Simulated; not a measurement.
# Ni: what the fields show

```cif
data_structure
_symmetry_space_group_name_H-M 'P 1'
_symmetry_Int_Tables_number 1
_cell_length_a 2.7489
_cell_length_b 2.7489
_cell_length_c 2.7489
_cell_angle_alpha 90.000
_cell_angle_beta 90.000
_cell_angle_gamma 90.000
_cell_volume 20.77
loop_
_atom_site_label
_atom_site_type_symbol
_atom_site_fract_x
_atom_site_fract_y
_atom_site_fract_z
_atom_site_occupancy
Ni1 Ni 0.00000 0.00000 0.00000 1
Ni2 Ni 0.50000 0.50000 0.50000 1
```

Space group Im-3m; a structure from a database of computed crystals, not necessarily the ambient phase; computed pressure about 4 GPa in this cell; spin-polarised.

Level of theory: Kohn-Sham DFT of a periodic cell, r2SCAN, built-in PAW.

Core electrons are frozen (PAW), and the valence fields are smoothed inside the atomic spheres.

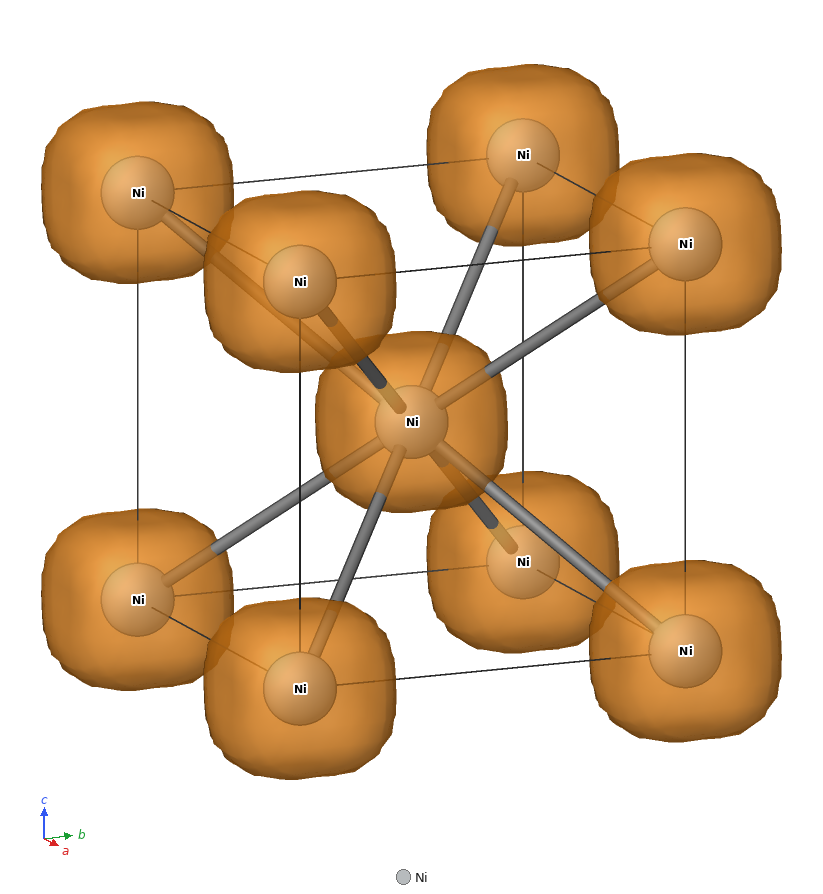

Figure 1. Isosurfaces of the spin density at +0.15 (orange) and −0.15 e/Å³ (purple), seen slightly off an axis. Sticks mark near contacts.

Where is the spin, and how is it ordered?

Answer. The spin density sits on Ni: +0.7 μB (×2) in one cell of 2 atoms: parallel moments, as they must be, since the calculation's own cell holds one magnetic site. The cell of the calculation (1 atoms) carries 0.6 μB of net spin moment. Only one sign reaches the isovalue.

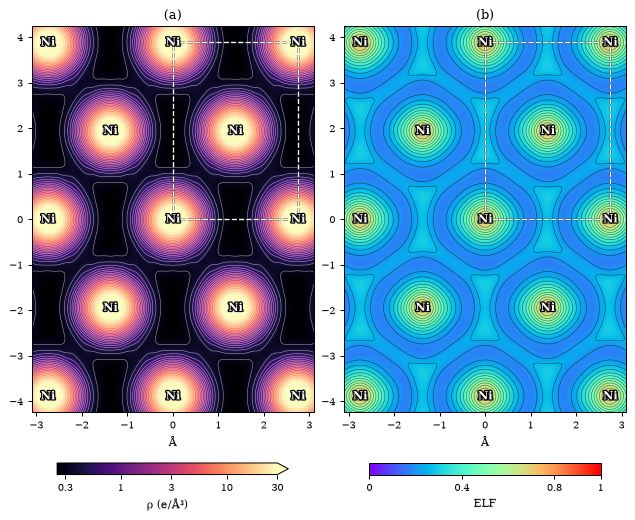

Figure 2. (a) valence charge density (pseudo); (b) electron localisation function on the (101) plane of the conventional cell.

What does the map show?

Answer. The plane passes through Ni nuclei.
Ni–Ni (2.38 Å): the density is about 0.35 e/Å³ at the midpoint; the ELF is about 0.25 at the midpoint (no shared electron pair shows on this line).
Between the atoms the lowest density in this plane is 0.25 e/Å³.
The features right at Ni lie inside the PAW spheres, where the map follows smoothed inner orbitals and isn't to be read closely.

Does the calculation make it a metal, or give it a gap?

Answer. It has no gap at the Fermi level in this calculation.

Cost: the r2SCAN single point behind this needed 4 s of wall time on 2 threads of AMD EPYC 7R13 (Zen 3), with a peak memory of 0.37 GiB. Command: `dft run input.yaml --threads 2 --pin off --max-ram 5632MiB --backend cpu --events-out ev --progress --plain --runs-dir out`. The host was shared, so the time is rough. The program was a development build.
